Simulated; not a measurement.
# Geometry relaxation, with input and output: C₆F (part 1 of 4)

- system: C₆F (slab, 7 atoms in the cell)
- method: DFT PBE+D3(BJ), scalar-relativistic, plane waves, PAW, spin-polarised

The structure derives from a Materials Project entry. The input holds or restrains some coordinates. It belongs to a series of runs on one base structure; here: F over the place (0/4, 0/4) of the surface cell, its height relaxed. Figures and captions count atoms from 1; the log counts them from 0 in places.

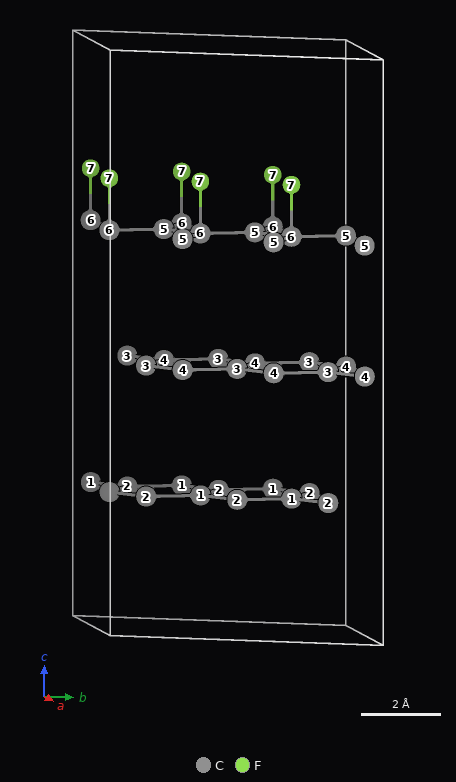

Figure 1. The input geometry (ball-and-stick view of the 2 × 3 repeat of the cell, with the vacuum cut short, seen slightly off an axis; atoms are numbered from 1 in the order of the input).

Summary:

```tsv
quantity	value
outcome	converged under the restraints of the input
electrons treated	31
free energy	−2311.5964 eV
work function, top face	10.21 eV
work function, bottom face	4.29 eV
Fermi energy	−1.293 eV
gap on the k-point mesh	none (metallic)
net moment of the cell	0.95 μB
integrated absolute moment	0.97 μB
final volume	135.49 Å³
work function (upper face)	10.21 eV
largest force (length of the vector) at the end, held atoms and coordinates included	0.045 eV/Å
hardware	1 thread of AMD EPYC (Zen 3), 32 GiB of memory available, shared host
wall time	10 min
peak memory	0.55 GiB
```

Notes:

The program warns: the exchange-correlation potential is rough where the density is thin.

Input file:
```yaml
crystal:
  lattice:
    - [2.4649373947, 0.0, 0.0]
    - [1.2324826697, 2.1346903356, 0.0]
    - [0.0, 0.0, 25.7486608086]
  atoms:
    - { symbol: C, position: [0.1656238016, 0.1656238016, 0.3301142558] }
    - { symbol: C, position: [0.4989565373, 0.4989565373, 0.3301441471] }
    - { symbol: C, position: [0.4979139711, 0.4979139711, 0.4611480831] }
    - { symbol: C, position: [0.8312467067, 0.8312467067, 0.4611779744] }
    - { symbol: C, position: [0.8302041406, 0.8302041406, 0.5921819104] }
    - { symbol: C, position: [0.1635368762, 0.1635368762, 0.5922118017] }
    - { symbol: F, position: [0.1635368762, 0.1635368762, 0.6442533432], spin: 1.0 }
basis:
  ecutwfc: 420
kpoints:
  mp_grid: { grid: [12, 12, 1] }
hamiltonian:
  xc: pbe
  dispersion: d3bj
scf:
  occupations: { method: gaussian, width: 0.05 }
output:
  forces: true
  eigenvalues: true
  populations: true
  write_density: true
  write_potential: true
  elf: true
  volumetric_format: npy
magnetization:
  spin_polarized: true
relax:
  adjacent_minimum: "off"
  f_tol: 0.02
  max_steps: 25
  constraints: [{ sites: [0, 1, 2, 3, 4, 5] }, { site: 6, fix: xy }]
efield:
  axis: 3
  dipole_correction: true
  ramp_width: 0.04
```

Launch command:
```bash
dft run input.yaml --threads 1 --pin off --max-ram 2560MiB --backend cpu --events-out ev --progress --plain --runs-dir out
```

Output:
```
Engine: dft, x86_64-unknown-linux-gnu
Pseudopotentials: kind: paw
Pseudopotential: C, paw, valence charge 4, recommended cutoff 420 eV (normal), C.paw
Pseudopotential: F, paw, valence charge 7, recommended cutoff 420 eV (normal), F.paw
Functional definition: PBE
  parameter kappa = 0.804
  parameter beta = 0.06672455060314922
  exchange = pbe_x(kappa = kappa, mu = beta*pi^2/3)
  correlation = pbe_c(beta = beta)
Crystal: 7 atoms, lattice volume = 135.486 Å³
Basis set: ecut = 420 eV, 2553 PW (Γ), exchange–correlation on 36×36×360 points (8 copies of the dense FFT grid, shifted against one another)
Bands: 23, of which v1, the nominal top of the filled ones, is band 16 counted from 1 (15 counted from 0)
Symmetry: 2 space group operations
k-points: 43 of 144 (time reversal used)
Non-local potential: C, projectors of the file, l = 0: 2, l = 1: 2, l = 2: 1
Non-local potential: F, projectors of the file, l = 0: 2, l = 1: 2, l = 2: 1
PAW form: soft (Blöchl's): semilocal exchange-correlation on the pseudo side does not see the compensation charge
PAW one-centre angular grid: C, 110 points (default); XC on 64 Gauss nodes
PAW one-centre angular grid: F, 110 points (default); XC on 64 Gauss nodes
Starting moments: Σ|m| = 1 μB on 1 of 7 sites
Initial wavefunctions: pseudopotential atomic-orbital guess
Functional: x = pbe(κ = 0.804, μ = 0.2195149727645171), c = pbe(β = 0.06672455060314922)
SCF iter   1: F=—  HF=-2312.305382 eV  |F-HF|=—  |Δ(HF+E_count)|=         —  Δρ=5.54e-2 (↑4.58e-2 ↓5.54e-2)  dr2=8.21e0  dr2_m=8.29e-1  M=0.345 μB ∫|m|=0.387 μB  β_m=0.30  ethr=3.10e-3  p=0.000 e·Å  D=6.88e-7 V/Å  ΔV_dip=-0.00 eV  dr2_dipole=1.53e-2  V_vac-E_F(+/−)=7.46/7.46 eV  ⟨swp⟩=8.7  Hψ=12672  notcnv=0  defer=10
efield: sawtooth ramp at fractional position 0.9672 (placed from the atoms, in the widest stretch of the axis that holds none; the zero of the levels goes with the place), width 0.0400; the density the first Hamiltonian is built on has a dipole p = 0.000 e·Å; the dipole correction subtracts the counter field D = 6.88e-7 V/Å, which shifts the + side's vacuum level by -0.00 eV against the − side's; the planar-averaged density in the ramp window peaks in size at 6.6e-7 e/Å³
preconditioner: auto → LDOS  [metal: Δε(μ)=0.019 eV  Ē_g=16.256 eV  σ=0.050 eV  W_gap=0.21  n_scr=16 (ndim 8)  ℏωp=17.2 eV  f_vac=0.558  D(μ)=1.68/eV (n_scr^D=12)]
spin=Collinear: LDOS preconditioning applied to the charge; magnetization (m = ρ↑ − ρ↓) channel mixes plain (no charge-response kernel on spin).
SCF iter   2: F=—  HF=-2310.400009 eV  |F-HF|=—  |Δ(HF+E_count)|=    1.91e0  Δρ=3.80e-2 (↑3.02e-2 ↓3.80e-2)  dr2=3.28e0  dr2_m=4.90e-1  M=0.293 μB ∫|m|=0.331 μB  β_m=0.30  ethr=3.10e-3  p=0.015 e·Å  D=1.97e-2 V/Å  ΔV_dip=-0.51 eV  dr2_dipole=1.11e-1  V_vac-E_F(+/−)=6.76/7.27 eV  ⟨swp⟩=2.8  Hψ=4358  notcnv=0  defer=184  κ⁻¹=1.0e0(r=1)
SCF iter   3: F=—  HF=-2309.570416 eV  |F-HF|=—  |Δ(HF+E_count)|=   8.30e-1  Δρ=2.21e-2 (↑1.66e-2 ↓2.21e-2)  dr2=1.09e0  dr2_m=2.85e-1  M=0.251 μB ∫|m|=0.287 μB  β_m=0.30  ethr=3.10e-3  p=-0.011 e·Å  D=-1.45e-2 V/Å  ΔV_dip=0.37 eV  dr2_dipole=1.85e-1  V_vac-E_F(+/−)=6.03/5.65 eV  ⟨swp⟩=2.5  Hψ=4330  notcnv=0  defer=219  κ⁻¹=5.9e-2(r=2)
SCF iter   4: F=—  HF=-2309.455822 eV  |F-HF|=—  |Δ(HF+E_count)|=   1.15e-1  Δρ=1.34e-2 (↑1.06e-2 ↓1.34e-2)  dr2=2.56e-1  dr2_m=1.55e-1  M=0.253 μB ∫|m|=0.284 μB  β_m=0.30  ethr=3.10e-3  p=-0.022 e·Å  D=-2.89e-2 V/Å  ΔV_dip=0.74 eV  dr2_dipole=7.72e-2  V_vac-E_F(+/−)=5.73/4.98 eV  ⟨swp⟩=2.2  Hψ=2827  notcnv=0  defer=222  κ⁻¹=3.1e-2(r=3)
SCF iter   5: F=—  HF=-2309.462460 eV  |F-HF|=—  |Δ(HF+E_count)|=   6.64e-3  Δρ=8.81e-3 (↑8.41e-3 ↓8.81e-3)  dr2=4.54e-2  dr2_m=8.63e-2  M=0.233 μB ∫|m|=0.262 μB  β_m=0.30  ethr=8.25e-4  p=-0.047 e·Å  D=-6.23e-2 V/Å  ΔV_dip=1.61 eV  dr2_dipole=4.85e-3  V_vac-E_F(+/−)=5.63/4.02 eV  ⟨swp⟩=3.5  Hψ=3370  notcnv=0  defer=228  κ⁻¹=9.0e-4(r=4)
SCF iter   6: F=—  HF=-2309.482527 eV  |F-HF|=—  |Δ(HF+E_count)|=   2.01e-2  Δρ=7.17e-3 (↑5.97e-3 ↓7.17e-3)  dr2=6.84e-2  dr2_m=4.98e-2  M=0.222 μB ∫|m|=0.248 μB  β_m=0.30  ethr=1.46e-4  p=-0.034 e·Å  D=-4.54e-2 V/Å  ΔV_dip=1.17 eV  dr2_dipole=2.68e-2  V_vac-E_F(+/−)=5.65/4.48 eV  ⟨swp⟩=2.8  Hψ=3314  notcnv=0  defer=244  κ⁻¹=7.8e-4(r=5)
SCF iter   7: F=—  HF=-2309.485299 eV  |F-HF|=—  |Δ(HF+E_count)|=   2.77e-3  Δρ=5.19e-3 (↑4.60e-3 ↓5.19e-3)  dr2=1.15e-2  dr2_m=2.92e-2  M=0.205 μB ∫|m|=0.230 μB  β_m=0.30  ethr=1.46e-4  p=-0.045 e·Å  D=-5.97e-2 V/Å  ΔV_dip=1.54 eV  dr2_dipole=1.93e-3  V_vac-E_F(+/−)=5.68/4.14 eV  ⟨swp⟩=2.8  Hψ=2540  notcnv=0  defer=244  κ⁻¹=5.3e-4(r=6)
SCF iter   8: F=—  HF=-2309.488978 eV  |F-HF|=—  |Δ(HF+E_count)|=   3.68e-3  Δρ=4.26e-3 (↑3.33e-3 ↓4.26e-3)  dr2=2.14e-2  dr2_m=1.74e-2  M=0.195 μB ∫|m|=0.218 μB  β_m=0.90  ethr=3.69e-5  p=-0.040 e·Å  D=-5.33e-2 V/Å  ΔV_dip=1.37 eV  dr2_dipole=9.95e-3  V_vac-E_F(+/−)=5.68/4.31 eV  ⟨swp⟩=2.4  Hψ=2906  notcnv=0  defer=247
Mixer restart at iter 8: flushing history
spin-set hold released at iteration 8 (site moments contracting): the magnetisation degrees of freedom join the quasi-Newton model from the next iteration; the mixer history was flushed
SCF iter   9: F=—  HF=-2309.491972 eV  |F-HF|=—  |Δ(HF+E_count)|=   2.99e-3  Δρ=1.50e-3 (↑7.53e-4 ↓1.50e-3)  dr2=8.16e-3  dr2_m=1.39e-3  M=0.172 μB ∫|m|=0.194 μB  β_m=0.36  ethr=3.69e-5  p=-0.041 e·Å  D=-5.43e-2 V/Å  ΔV_dip=1.40 eV  dr2_dipole=3.81e-3  V_vac-E_F(+/−)=5.68/4.29 eV  ⟨swp⟩=1.9  Hψ=2265  notcnv=0  defer=244
density mixer auto → msr1: a metal under ldos (density of states about μ 0.53 of a free-electron gas's, 16 screened modes)
SCF iter  10: F=—  HF=-2309.493052 eV  |F-HF|=—  |Δ(HF+E_count)|=   1.08e-3  Δρ=7.94e-4 (↑7.94e-4 ↓5.74e-4)  dr2=1.32e-3  dr2_m=4.69e-4  M=0.148 μB ∫|m|=0.169 μB  β_m=0.68  ethr=2.63e-5  p=-0.041 e·Å  D=-5.54e-2 V/Å  ΔV_dip=1.43 eV  dr2_dipole=3.73e-4  V_vac-E_F(+/−)=5.69/4.26 eV  ⟨swp⟩=1.4  Hψ=1875  notcnv=0  defer=244
SCF iter  11: F=—  HF=-2309.495529 eV  |F-HF|=—  |Δ(HF+E_count)|=   2.48e-3  Δρ=4.74e-4 (↑4.74e-4 ↓3.69e-4)  dr2=7.92e-4  dr2_m=1.64e-4  M=0.130 μB ∫|m|=0.146 μB  β_m=0.84  ethr=4.24e-6  p=-0.042 e·Å  D=-5.60e-2 V/Å  ΔV_dip=1.44 eV  dr2_dipole=1.22e-4  V_vac-E_F(+/−)=5.68/4.24 eV  ⟨swp⟩=2.0  Hψ=3328  notcnv=0  defer=245
SCF iter  12: F=—  HF=-2309.495809 eV  |F-HF|=—  |Δ(HF+E_count)|=   2.80e-4  Δρ=3.61e-4 (↑3.61e-4 ↓3.18e-4)  dr2=1.11e-3  dr2_m=1.13e-5  M=0.129 μB ∫|m|=0.143 μB  β_m=0.62  ethr=2.55e-6  p=-0.042 e·Å  D=-5.63e-2 V/Å  ΔV_dip=1.45 eV  dr2_dipole=2.08e-4  V_vac-E_F(+/−)=5.68/4.23 eV  ⟨swp⟩=2.1  Hψ=3144  notcnv=0  defer=247
SCF iter  13: F=—  HF=-2309.495650 eV  |F-HF|=—  |Δ(HF+E_count)|=   1.59e-4  Δρ=9.27e-5 (↑9.27e-5 ↓7.41e-5)  dr2=1.61e-4  dr2_m=8.51e-7  M=0.130 μB ∫|m|=0.143 μB  β_m=0.77  ethr=2.55e-6  p=-0.042 e·Å  D=-5.58e-2 V/Å  ΔV_dip=1.44 eV  dr2_dipole=4.06e-5  V_vac-E_F(+/−)=5.68/4.24 eV  ⟨swp⟩=2.0  Hψ=2600  notcnv=0  defer=247
SCF iter  14: F=—  HF=-2309.495653 eV  |F-HF|=—  |Δ(HF+E_count)|=   2.88e-6  Δρ=5.49e-5 (↑1.93e-5 ↓5.49e-5)  dr2=1.25e-5  dr2_m=8.18e-7  M=0.132 μB ∫|m|=0.144 μB  β_m=0.83  ethr=5.21e-7  p=-0.042 e·Å  D=-5.56e-2 V/Å  ΔV_dip=1.43 eV  dr2_dipole=4.59e-6  V_vac-E_F(+/−)=5.68/4.25 eV  ⟨swp⟩=1.2  Hψ=1830  notcnv=0  defer=244
SCF iter  15: F=—  HF=-2309.495657 eV  |F-HF|=—  |Δ(HF+E_count)|=   3.69e-6  Δρ=2.91e-5 (↑1.94e-5 ↓2.91e-5)  dr2=2.42e-6  dr2_m=2.36e-7  M=0.132 μB ∫|m|=0.144 μB  β_m=0.78  ethr=3.23e-8  p=-0.042 e·Å  D=-5.57e-2 V/Å  ΔV_dip=1.43 eV  dr2_dipole=5.94e-8  V_vac-E_F(+/−)=5.69/4.25 eV  ⟨swp⟩=23.1  Hψ=21205  notcnv=0
SCF iter  16: F=—  HF=-2309.495657 eV  |F-HF|=—  |Δ(HF+E_count)|=   7.30e-7  Δρ=1.57e-5 (↑1.46e-5 ↓1.57e-5)  dr2=1.24e-6  dr2_m=9.07e-8  M=0.132 μB ∫|m|=0.144 μB  β_m=0.68  ethr=7.80e-9  p=-0.042 e·Å  D=-5.57e-2 V/Å  ΔV_dip=1.44 eV  dr2_dipole=2.78e-7  V_vac-E_F(+/−)=5.69/4.25 eV  ⟨swp⟩=14.5  Hψ=16302  notcnv=0
SCF iter  17: F=-2309.495657 eV  HF=-2309.495658 eV  |F-HF|=1.47e-7  |Δ(HF+E_count)|=   2.52e-7  Δρ=5.59e-6 (↑5.33e-6 ↓5.59e-6)  dr2=2.80e-7  dr2_m=2.20e-9  M=0.132 μB ∫|m|=0.144 μB  ethr=4.01e-9  p=-0.042 e·Å  D=-5.58e-2 V/Å  ΔV_dip=1.44 eV  dr2_dipole=8.62e-8  V_vac-E_F(+/−)=5.69/4.25 eV  ⟨swp⟩=13.8  Hψ=15413  notcnv=0
SCF 1 converged in 17 iterations: F = -2309.495657 eV  dr2 = 2.80e-7
  greatest PAW one-centre occupation: 0.946 electrons in one spin orbital (limit 2), on the F atom at site 6 (counted from 0), in its partial waves of l = 0
relax step   1: F+E_penalty+E_count = -2309.49565745 eV  Δ(F+E_penalty+E_count) = +0.000e0 eV  max|allowed force component| = 1.082e1 eV/Å  Δτ_max = 0.0000 Å  (17 SCF iters, dr2 threshold 1.00e-5 eV, accepted)
Initial density: handed on by an earlier stage of this run
Starting moments: Σ|m| = 1 μB on 1 of 7 sites; this step starts from the density that it was given
Initial wavefunctions: those handed on with the density
iter 1 solved again at ethr=1.26e-3 eV; its pass at ethr=3.10e-3 eV (dr2=3.90e-1 eV) is discarded
```
